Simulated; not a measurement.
System: MoN₂, space group P4/mbm (No. 127).

Structure:
```
CELL_PARAMETERS angstrom
4.28665 0.00000 0.00000
0.00000 4.28665 0.00000
0.00000 0.00000 2.72843
ATOMIC_POSITIONS crystal
Mo 0.50000 0.50000 0.00000
Mo 0.00000 0.00000 0.00000
N 0.88730 0.38730 0.50000
N 0.11270 0.61270 0.50000
N 0.38730 0.11270 0.50000
N 0.61270 0.88730 0.50000
```

Method: homogeneous strain of a crystal along one Voigt pattern with engineering shear, fractional coordinates fixed, by plane-wave density functional theory with PAW datasets, free energies less that of the undisturbed cell, pressure positive in compression; scalar-relativistic. Level: PBEsol, no spin polarisation.

wave cutoff 420 eV; k mesh 12×12×18; occupations Gaussian; smearing width 0.15 eV; k shift (0, 0, 0) (mesh steps); start relaxed; strain pattern (0, 0, 0, 0, 0, 1) (xx yy zz yz xz xy with engineering shear).

The points at strain −0.015, −0.005, 0.01 and 0.02 follow from computed ones by symmetry.

What does the calculation give for the energy change, tensile stress summed over the strain pattern and pressure against strain? The strain takes the values −0.0200, −0.0150, −0.0100, −0.0050, 0.0000, 0.0025, 0.0050, 0.0075, 0.0100, 0.0125, 0.0150, 0.0175, 0.0200.

The energy change is 3.18 meV/atom at strain −0.0200 and 3.18 meV/atom at 0.0200; the lowest computed point is at strain 0.0000 (0.00 meV/atom), and no other minimum shows. The tensile stress summed over the strain pattern rises from −6.1 GPa at strain −0.0200 to 6.1 GPa at 0.0200, and changes sign near 0.0000. The pressure goes from 0.270 GPa at strain −0.0200 to 0.270 GPa at 0.0200, not monotonically, with a low of 0.103 GPa at 0.0000. The slope of stress against strain at the start, which at zero pressure is the clamped-ion constant C66, is 303 GPa.

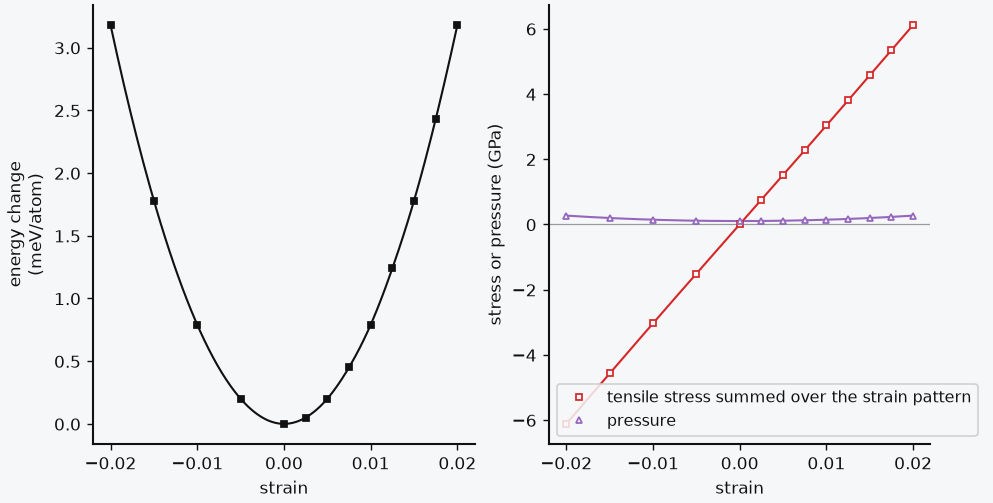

Run times: 9 of the runs behind this (PBEsol single point; inputs of 6 atoms) needed 30 to 33 s of wall time each (median 32 s), on one thread of Arm Neoverse V1. Launch command: `dft run input.yaml --threads 1 --pin off --max-ram 2560MiB --backend cpu --events-out ev --progress --plain --runs-dir out`. The hosts were shared, and the program was a development build.
